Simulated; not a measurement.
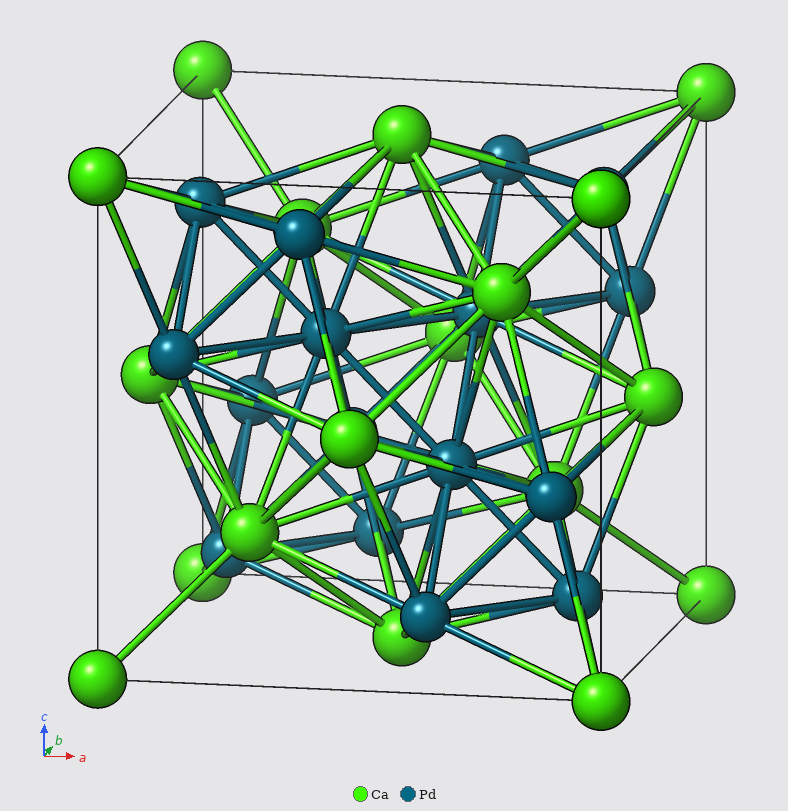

The figure gives a ball-and-stick picture of the atoms, viewed slightly off an axis. The lines enclose the conventional unit cell; boundary atoms appear with their images.

Cell parameters: a = 7.68 Å, b = 7.68 Å, c = 7.68 Å, α = 90.00°, β = 90.00°, γ = 90.00°.

The bonds drawn are Ca–Ca up to 3.65 Å, Ca–Pd up to 3.57 Å, Pd–Pd up to 3.04 Å (cut-off distances).

The composition is CaPd$_{2}$.

Q: State the lattice type.

A: Face-centred cubic.

Q: Name the space group.

A: Fd-3m (No. 227), with Ca on 8a and Pd on 16d.

Q: What are the neighbours of Pd?

A: Six Ca and six Pd (about 3.2 Å to Ca, 2.7 Å to Pd).

Q: What is the topology of the bonding, in broad terms?

A: The bonds build a three-dimensional framework.

It goes back to a structure listed in the Materials Project. Earlier steps of the study may have refined or changed the cell and positions. The program was used for an electronic-structure calculation on it.

Run time: the PBE single point behind this (6 atoms in its input) took 2.9 s of wall time on one thread of Arm Neoverse V1, with a peak memory of 0.36 GiB. The host was shared, so the time is rough. The program was a development build.
